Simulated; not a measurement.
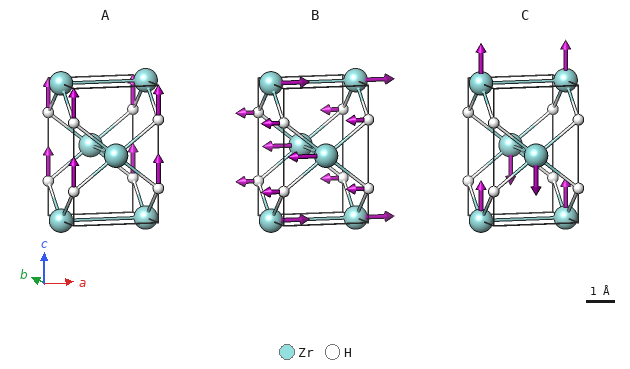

Three optical modes of a crystal of ZrH at the zone centre, in no order (one member of each degenerate set). The purple arrows give the relative displacements of the atoms. The picture is a ball-and-stick view of the cell of the calculation, seen slightly off an axis.

Level of theory: DFT PBEsol, scalar-relativistic, plane waves, PAW. Settings: plane-wave cutoff 420 eV; k-point mesh 14 × 14 × 8; occupations fermi dirac; smearing width 0.15 eV; no spin polarisation.

The frequencies depend somewhat on the k-mesh and the smearing.

### Rank the modes by frequency, softest first.

B (143 cm⁻¹), C (191 cm⁻¹), A (1252 cm⁻¹). B, E_u: All motion is along a; it mainly bends the Zr–Zr, H–Zr bonds. C, B₂u: The H atoms stay at rest; all motion is along c; atoms of one kind move against one another, with no net shift of their sublattice. A, A₂u: The Zr atoms hardly move; the H sublattice moves as a whole against them, along c; the kinetic energy is shared as H 99 %, Zr 1 %. The crystal is metallic in this run.

Timing: a run of the PBEsol phonon calculation behind this took 2.1 min on one thread of Arm Neoverse V2, with a peak memory of 1.2 GiB. Command: `dft run input.yaml --threads 1 --pin off --max-ram 3072MiB --backend cpu --events-out ev --progress --plain --runs-dir out`. The host was shared, and the program was a development build.
